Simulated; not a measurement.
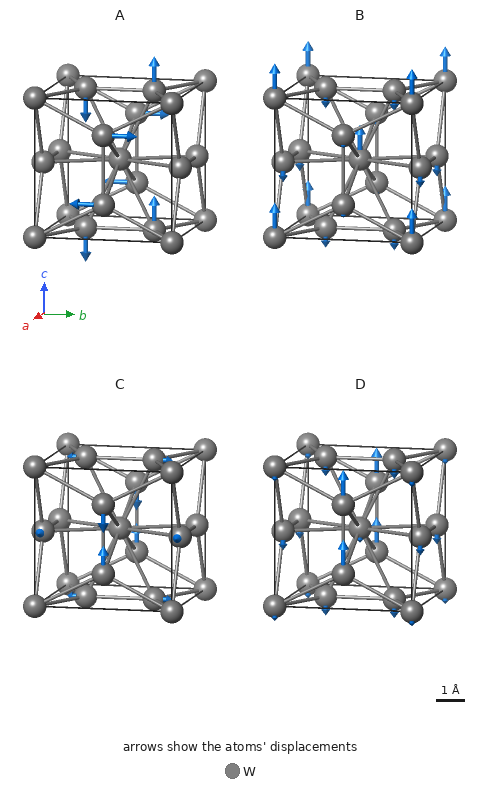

Four optical modes of a crystal of W at the zone centre, in no order (one member of each degenerate set). The blue arrows give the relative displacements of the atoms. Style: ball-and-stick. Shown: the cell of the calculation, slightly off an axis.

Computed with DFT r2SCAN, scalar-relativistic, plane waves, PAW. Set-up: plane-wave cutoff 500 eV; k-point mesh 8 × 8 × 8; occupations gaussian; smearing width 0.15 eV; no spin polarisation.

Rank the modes by frequency, softest first.

D (101 cm⁻¹), A (136 cm⁻¹), B (190 cm⁻¹), C (253 cm⁻¹). D, T₁u: All motion is along c. A, T₁g: The W (2a) atoms stay at rest; atoms of one kind move against one another, with no net shift of their sublattice. B, T₁u: All motion is along c. C, E_g: The W (2a) atoms stay at rest; atoms of one kind move against one another, with no net shift of their sublattice. The crystal is metallic in this run.

The r2SCAN phonon run behind this needed 5.9 min of wall time on 2 threads of Arm Neoverse V1, with a peak memory of 2.3 GiB. The host was shared with other jobs. The program was a development build.
